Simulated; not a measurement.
A series of calculations on MoC

## 1. Relaxation

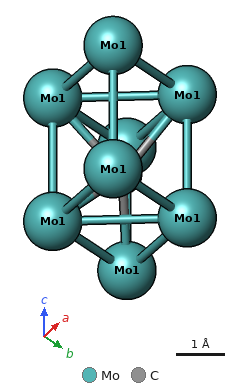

A crystal of MoC (set up in P-6m2), before the relaxation. A ball-and-stick model of the cell of the calculation, seen from a free direction.

Case: biaxial strain in the a-b plane of -3.0 %; c and atoms relaxed.

Level of theory: DFT PBEsol, scalar-relativistic, plane waves, PAW.

The input:
```yaml
crystal:
  lattice:
    - [2.8050383933, 0.0, 0.0]
    - [-1.4025191967, 2.4292345072, 0.0]
    - [0.0, 0.0, 2.855492962]
  atoms:
    - { symbol: Mo, position: [0.0, 0.0, 0.0] }
    - { symbol: C, position: [0.3333333333, 0.6666666667, 0.5] }
basis:
  ecutwfc: 420
kpoints:
  mp_grid: { grid: [18, 18, 14] }
hamiltonian:
  xc: pbesol
scf:
  occupations: { method: gaussian, width: 0.1 }
output:
  forces: true
  stress: true
  eigenvalues: true
relax:
  adjacent_minimum: "off"
  f_tol: 0.008
  max_steps: 40
  cell: { stress_tol: 0.015, fix: [a, b, gamma] }
```

Launched with:
```bash
dft run input.yaml --threads 1 --pin off --max-ram 1331MiB --backend cpu --events-out ev --progress --plain --runs-dir out
```

**Predict the outcome.**

No atom moves by more than 0.005 Å relative to the cell. Cell: a = b unchanged at 2.805 Å, c 2.855 → 2.843 Å (−0.4 %). Volume −0.4 %. Among the contacts that change: Mo1–Mo1 2.855 → 2.843 Å, Mo1–C2 2.159 → 2.155 Å. The space group stays P-6m2 (No. 187). The energy falls by 0.5 meV per atom in 4 accepted moves (6 points after the start). All forces vanish by symmetry, so only the cell relaxes. The pressure goes from 16.05 to 18.07 GPa. At 2 points the geometry stayed and the basis and grid were re-selected for the new cell (energy shift of 0.1 meV per atom at most each time).

Step by step:

```tsv
step	E − E(0), meV/atom	pressure, GPa	volume, Å³/atom	note
0	0.00	16.05	9.729	
1	-0.54	18.83	9.671	
2	-0.59	18.06	9.687	
3	-0.59	18.07	9.687	
4	-0.52	18.07	9.687	same geometry, new basis
5	-0.52	18.07	9.687	
6	-0.52	18.07	9.687	same geometry, new basis
```

## 2. Relaxation

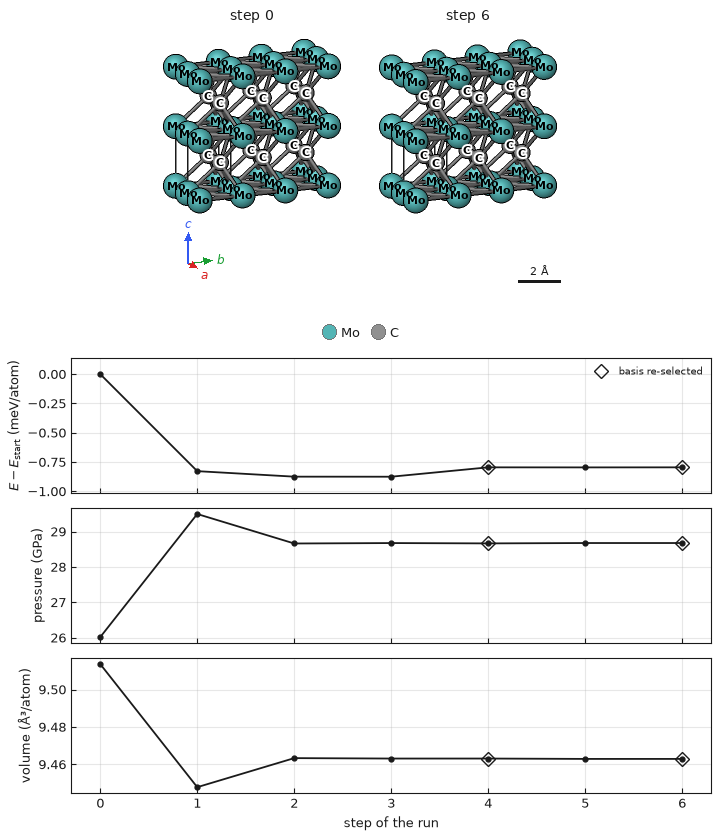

First and last geometry of a relaxation of crystalline MoC (set up in P-6m2), with the history of the run. The picture is a ball-and-stick view of the cell of the calculation, repeated 2 × 3 × 2 with one cell outlined, seen slightly off an axis.

Case: biaxial strain in the a-b plane of -4.5 %; c and atoms relaxed.

Computed with DFT PBEsol, scalar-relativistic, plane waves, PAW.

Input file:
```yaml
crystal:
  lattice:
    - [2.7616615109, 0.0, 0.0]
    - [-1.3808307555, 2.3916690251, 0.0]
    - [0.0, 0.0, 2.8807379882]
  atoms:
    - { symbol: Mo, position: [0.0, 0.0, 0.0] }
    - { symbol: C, position: [0.3333333333, 0.6666666667, 0.5] }
basis:
  ecutwfc: 420
kpoints:
  mp_grid: { grid: [18, 18, 14] }
hamiltonian:
  xc: pbesol
scf:
  occupations: { method: gaussian, width: 0.1 }
output:
  forces: true
  stress: true
  eigenvalues: true
relax:
  adjacent_minimum: "off"
  f_tol: 0.008
  max_steps: 40
  cell: { stress_tol: 0.015, fix: [a, b, gamma] }
```

Launched with:
```bash
dft run input.yaml --threads 1 --pin off --max-ram 1331MiB --backend cpu --events-out ev --progress --plain --runs-dir out
```

Did the run converge, and what did it change?

It converged. After 4 accepted moves (6 points after the start) the energy has fallen by 0.8 meV per atom. All forces vanish by symmetry, so only the cell relaxes. The pressure goes from 26.02 to 28.68 GPa. The SCF was repeated twice at an unchanged geometry on a basis and grid sized afresh for the cell, which shifted the energy by 0.1 meV per atom at most. The atoms keep their places relative to the cell (all moves are under 0.005 Å). Cell: a = b unchanged at 2.762 Å, c 2.881 → 2.865 Å (−0.5 %). Volume −0.5 %. Near-neighbour distances that change, for instance: Mo1–Mo1 2.881 → 2.865 Å, Mo1–C2 2.149 → 2.144 Å. The space group stays P-6m2 (No. 187). The run took about 80 core-seconds on a shared host.

```
step  E − E(0), meV/atom  pressure, GPa  volume, Å³/atom                      note
   0                0.00          26.02            9.514                          
   1               -0.83          29.50            9.448                          
   2               -0.87          28.66            9.463                          
   3               -0.88          28.68            9.463                          
   4               -0.79          28.67            9.463  same geometry, new basis
   5               -0.80          28.68            9.463                          
   6               -0.79          28.68            9.463  same geometry, new basis
```

## 3. Series

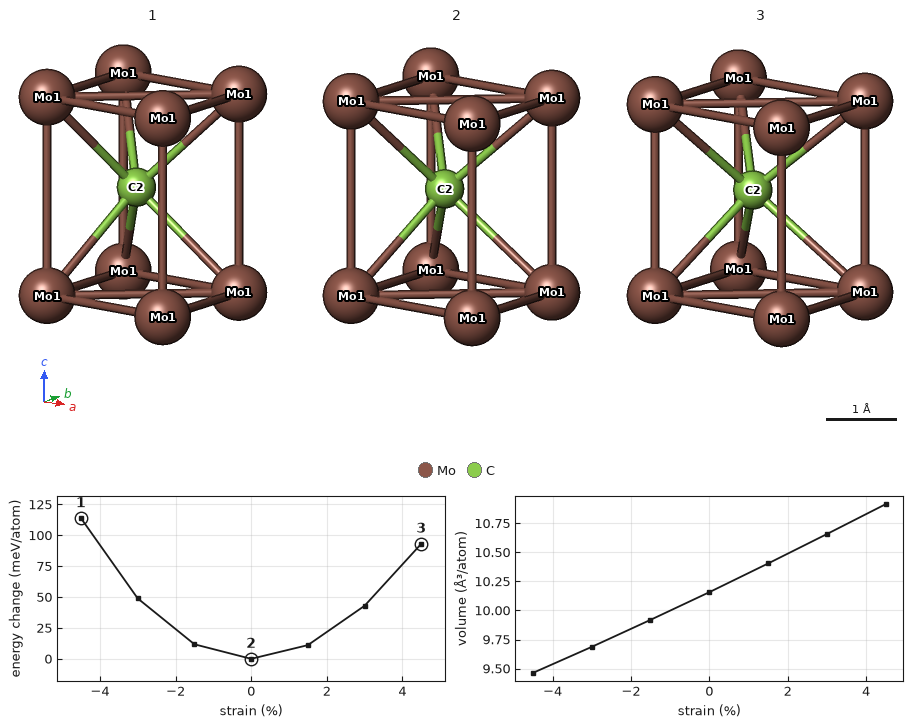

Members of a series of calculations on a crystal of MoC (set up in P-6m2), marked on the first curve. The picture is a ball-and-stick view of the cell of the calculation, seen slightly off an axis.

Computed with DFT PBEsol, scalar-relativistic, plane waves, PAW. Set-up: plane-wave cutoff 420 eV; k-point mesh 18 × 18 × 14; occupations gaussian; smearing width 0.1 eV; no spin polarisation.

> Which kind of strain is it, and how does the structure respond?

Biaxial strain in the a–b plane, c and atoms relaxed. 1 (strain −4.5 %): energy change 114 meV/atom, volume 9.46 Å³ per atom. 2 (strain 0.0 %): energy change 0.0 meV/atom, volume 10.16 Å³ per atom. 3 (strain 4.5 %): energy change 93.2 meV/atom, volume 10.91 Å³ per atom. The rest compares 1 with 3. The volume changes by +15.3 %, with a = b 2.762 → 3.022 Å (+9.4 %), c 2.865 → 2.760 Å (−3.7 %). Some distances before and after: Mo–Mo 2.762 → 3.022 Å, Mo–Mo 2.865 → 2.760 Å, C–Mo 2.144 → 2.225 Å.
